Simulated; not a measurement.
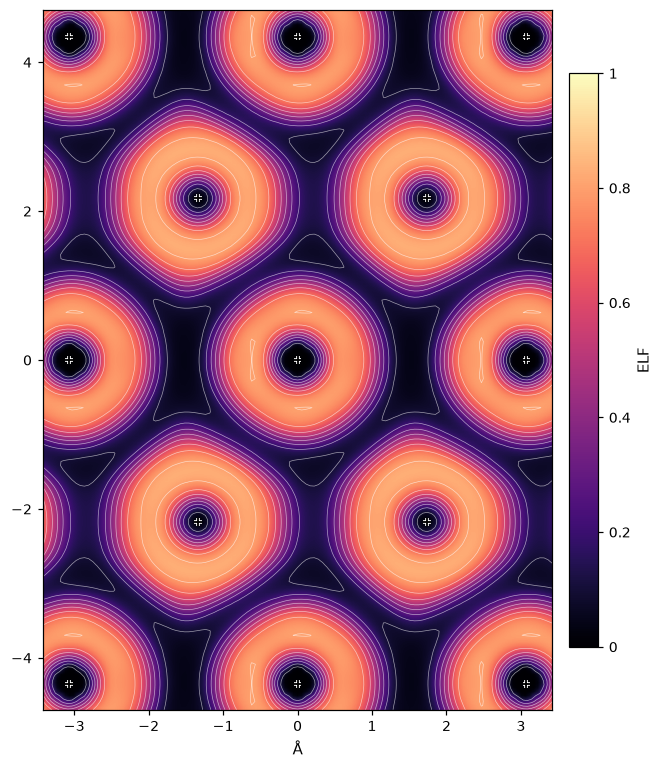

The ELF on a plane through atoms (crosses mark nuclei in the plane).

The calculation used an electronic-structure code, DFT PBE, scalar-relativistic, plane waves, PAW.

Candidates:
A. EuN, a = 3.07 Å, b = 3.07 Å, c = 3.07 Å, α = 90.00°, β = 90.00°, γ = 90.00°. Space group P4mm; started from the CsCl prototype, which need not be the ambient phase; changed on purpose from its base cell (atom 2 (N) moved 0.2 A along x); no Hubbard U on the f states and no spin–orbit coupling; spin-polarised.
B. NiSb, a = 3.97 Å, b = 3.97 Å, c = 5.17 Å, α = 90.00°, β = 90.00°, γ = 120.00°. Space group P6₃/mmc; started from the NiSb prototype; the program warned that a starting moment wasn't kept; spin-polarised, but the moments vanished.
C. YbZn, a = 3.59 Å, b = 3.59 Å, c = 3.59 Å, α = 90.00°, β = 90.00°, γ = 90.00°. Space group Pm-3m; started from the CsCl prototype; computed without spin polarisation; no Hubbard U on the f states and no spin–orbit coupling.

Question: Which candidate gave the map?

Answer: Candidate A: EuN on the (11̄0) plane of the conventional cell, which holds Eu and N. Eu–N (2.55 Å): the ELF peaks at about 0.85 in the valence shell of N, 0.7 Å from its nucleus, and drops to about 0.15 between the two atoms: no shared electron pair shows on this line. Eu–N (2.78 Å): the ELF is about 0.10 at the midpoint; no shared electron pair shows on this line.

Timing: 3 timed runs behind this (PBE single point; inputs of 2 to 4 atoms) took 12 to 34 s of wall time each, on 2 to 4 threads of Arm Neoverse V1 or Arm Neoverse V2. Launch command of the longest: `dft run input.yaml --threads 4 --pin off --max-ram 7168MiB --backend cpu --events-out ev --progress --plain --runs-dir out`. The hosts were shared with other jobs. The program was a development build.
